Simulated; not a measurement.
# Nb2N: what the electrons do

Space group P-3m1; not relaxed (largest force 0.5 eV/Å); the calculation finds a residual pressure of about −10 GPa at this fixed cell. The cell comes from a database of computed structures, not from a measurement.

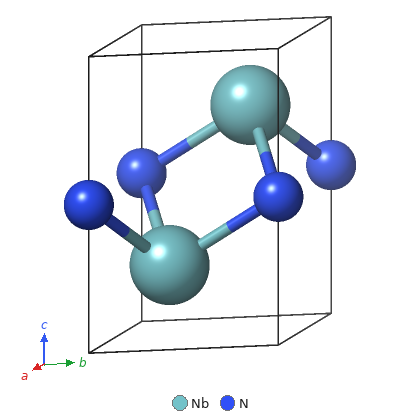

The conventional cell.

Input file:

```
crystal:
  lattice:
    - [3.1574200603, 0.0, 0.0]
    - [-1.5787100301, 2.7344059826, 0.0]
    - [0.0, 0.0, 4.856693]
  atoms:
    - { symbol: Nb, position: [0.66666667, 0.33333333, 0.25242] }
    - { symbol: Nb, position: [0.33333333, 0.66666667, 0.74758] }
    - { symbol: "N", position: [0.0, 0.0, 0.5] }
basis:
  ecutwfc: 420
  fft_grid_basis: typed
kpoints:
  mp_grid: { grid: [12, 12, 6] }
hamiltonian:
  xc: pbesol
scf:
  occupations: { method: gaussian, width: 0.05 }
output:
  forces: true
  stress: true
  eigenvalues: true
  bader: true
  write_density: true
  volumetric_format: npy
  elf: true
```

Run with:

```sh
dft run input.yaml --threads 1 --pin off --max-ram 2560MiB --backend cpu --events-out ev --progress --plain --runs-dir out
```

The picture shows the conventional cell (a = 3.16 Å, b = 3.16 Å, c = 4.86 Å, α = 90.00°, β = 90.00°, γ = 120.00°).

Theory: DFT PBEsol, scalar-relativistic, plane waves, PAW.

Core electrons are frozen (PAW), so the maps are meaningful between the atoms, not at the nuclei.

Part 1: Bonding charge

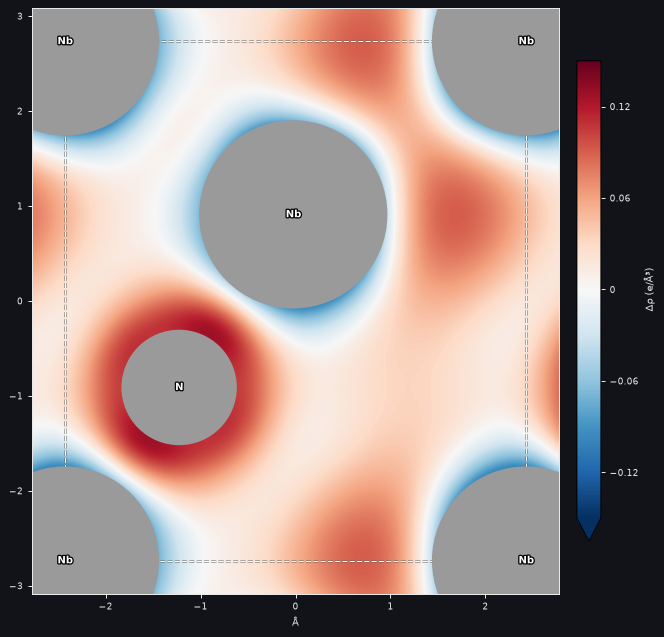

Deformation density (self-consistent density less superposed neutral spherical atoms): a map on the (110) plane of the conventional cell, with grey discs over the atomic cores. Cores are masked to 1.0 Å (Nb) and 0.6 Å (N).

Read the map: where is density gained and where lost?

N–Nb (2.18 Å): Δρ is +0.005 e/Å³ at the midpoint (close to a masked core, so read it with care).
- Nb–Nb (3.02 Å): Δρ is +0.007 e/Å³ at the midpoint.
- Over the whole cell, outside the masked cores, the largest gain, 0.12 e/Å³, lies 0.7 Å from a nitrogen nucleus, and the largest loss lies at the edge of the masked core of Nb.
- The rearranged charge, half the integral of |Δρ|, is about 0.35 e an atom.
- Bader charges: Nb +0.84 and N −1.68 e.

Part 2: One group of states

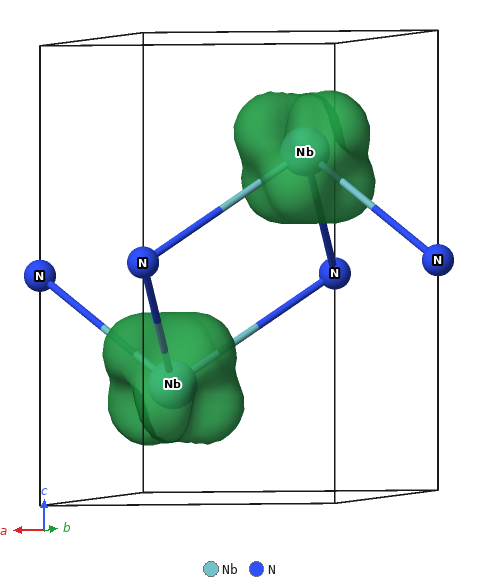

*Density of the Kohn–Sham states from −1.2 to 0.0 eV about the Fermi level (the filled states just under the Fermi level), scaled to one electron a cell: green surface at 0.06 1/Å³, in the conventional cell seen at an oblique angle.*

Describe these states.

Projected on a minimal set of atomic orbitals (Löwdin), they are Nb 4d (85 %).
In space (atomic cells sized by Bader volumes) the density divides as Nb about 90 % and N about 10 %.

Part 3: Change of volume

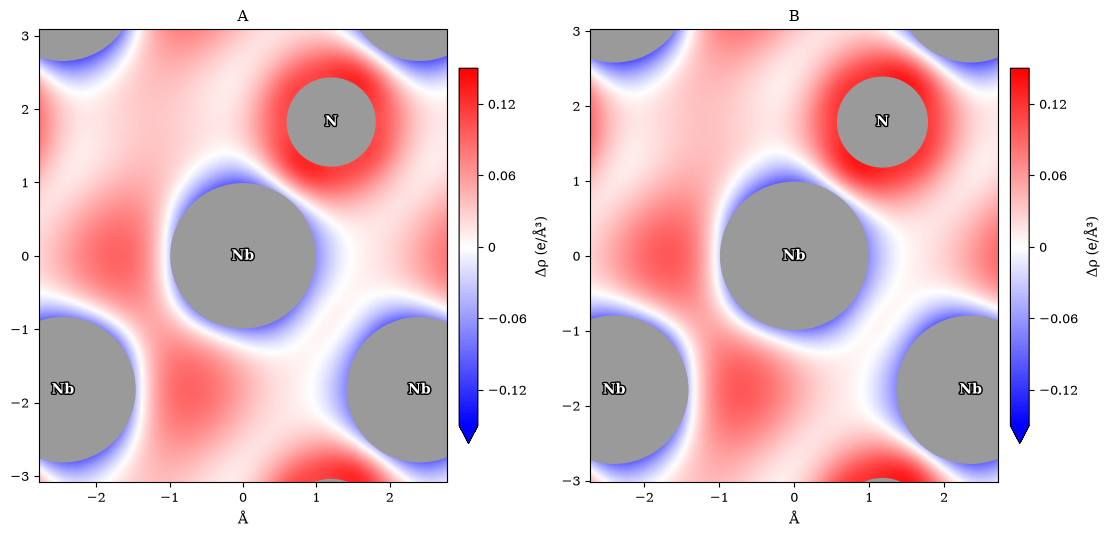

Nb2N: deformation density on the (110) plane of the conventional cell at two volumes, with the same fractional coordinates and one colour scale. Grey discs cover the cores. Panel B has 94 % of the volume of panel A.

How do bonds, bonding charge and pressure respond to this change of volume?

The pressure is −10 GPa in A and 6 GPa in B.
- Bader charges stay at Nb +0.84 and N −1.68 e.
- The rearranged charge is 0.35 e an atom in A and 0.35 e in B.

Part 4: Moving an atom

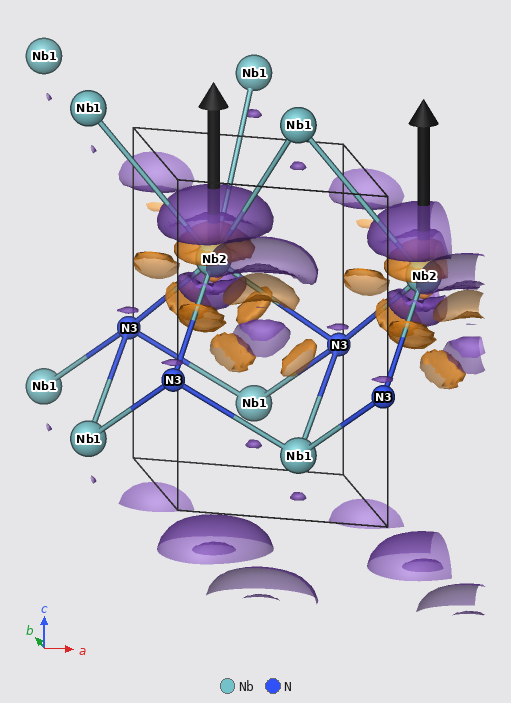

Nb2 was moved by 0.15 Å along [0 0 1] in the axes of the cell drawn (arrow, not to scale). Change of the density less the rigid motion of the neutral atom's own density: orange surfaces at +0.03 and purple ones at −0.03 e/Å³, in the cell of the calculation (origin moved) seen slightly off an axis.

Not relaxed before the move (largest force component 0.5 eV/Å).

Describe the electronic response.

About 0.19 e is rearranged in the cell. Outside the cores the largest gain lies at the edge of the masked core of Nb, and the largest loss lies there too, on other sides.

What restoring force does the calculation give for this move?

The force on it changes by 1.83 eV/Å along the move, against it: a stiffness of about 12 eV/Å² for this sublattice shift.

Part 5: Putting it together

Charge passes from Nb (Pauling electronegativity 1.60) to N (3.04), the direction that the scale predicts; the Bader charges fall short of whole formal charges, as they usually do. The two pressures give a mean stiffness −ΔP/Δln V of about 263 GPa over this range, with the atoms held at their fractional positions.

Cost: 4 timed runs behind this (inputs of 3 atoms) took 6.9 to 38 s of wall time each, on one thread of Arm Neoverse N1. The hosts were shared with other jobs. The program was a development build.
